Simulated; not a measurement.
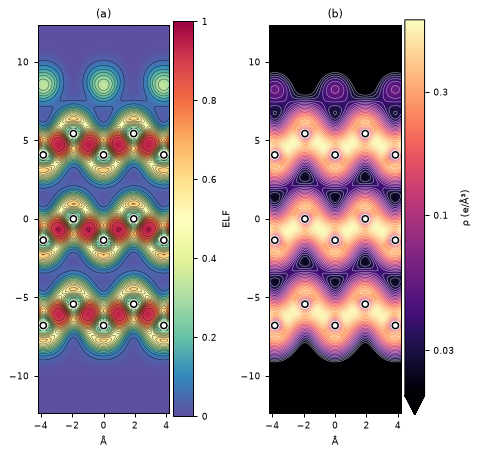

Si (slab). (a) electron localisation function; (b) valence charge density (pseudo) on the (010) plane of the calculation cell, a cut from vacuum to vacuum. Circles mark the nuclei in the plane (Si).

Changed on purpose from its base cell (repeats removed: -1).

Theory: DFT PBEsol, scalar-relativistic, plane waves, PAW.

The density is the valence pseudo-density of a PAW calculation; it isn't the true density close to the nuclei.

Input

```
crystal:
  lattice:
    - [3.8417168278, 0.0, 0.0]
    - [0.0, 3.8417168278, 0.0]
    - [0.0, 0.0, 31.2990241221]
  atoms:
    - { symbol: Si, position: [0.0, 0.5, 0.2396240845] }
    - { symbol: Si, position: [0.0, 0.0, 0.2830200704] }
    - { symbol: Si, position: [0.5, 0.0, 0.3264160563] }
    - { symbol: Si, position: [0.5, 0.5, 0.3698120422] }
    - { symbol: Si, position: [0.0, 0.5, 0.4132080282] }
    - { symbol: Si, position: [0.0, 0.0, 0.4566040141] }
    - { symbol: Si, position: [0.5, 0.0, 0.5] }
    - { symbol: Si, position: [0.5, 0.5, 0.5433959859] }
    - { symbol: Si, position: [0.0, 0.5, 0.5867919718] }
    - { symbol: Si, position: [0.0, 0.0, 0.6301879578] }
    - { symbol: Si, position: [0.5, 0.0, 0.6735839437] }
    - { symbol: Si, position: [0.5, 0.5, 0.7169799296] }
    - { symbol: Si, position: [0.0, 0.5, 0.7603759155] }
basis:
  ecutwfc: 420
kpoints:
  mp_grid: { grid: [9, 9, 1] }
hamiltonian:
  xc: pbesol
scf:
  occupations: { method: gaussian, width: 0.05 }
output:
  forces: true
  stress: true
  eigenvalues: true
  write_density: true
  write_potential: true
  elf: true
  volumetric_format: npy
efield:
  axis: 3
  dipole_correction: true
  ramp_width: 0.04
```

Launched as:

```sh
dft run input.yaml --threads 1 --pin off --max-ram 2560MiB --backend cpu --events-out ev --progress --plain --runs-dir out
```

### What do the fields say about this system?

- The plane passes through Si nuclei.
- Si–Si (2.35 Å): ρ at the midpoint is about 0.55 e/Å³; the ELF peaks at about 0.95 between the atoms.
- The density dies away to nearly zero in the vacuum.

### Does the calculation give a band gap?

It has no gap at the Fermi level at this level of theory.

The PBEsol single point behind this (13 atoms in its input) took 42 s of wall time on one thread of Intel Xeon Platinum 8488C (Sapphire Rapids), with a peak memory of 0.75 GiB. The host was shared, and the program was a development build.
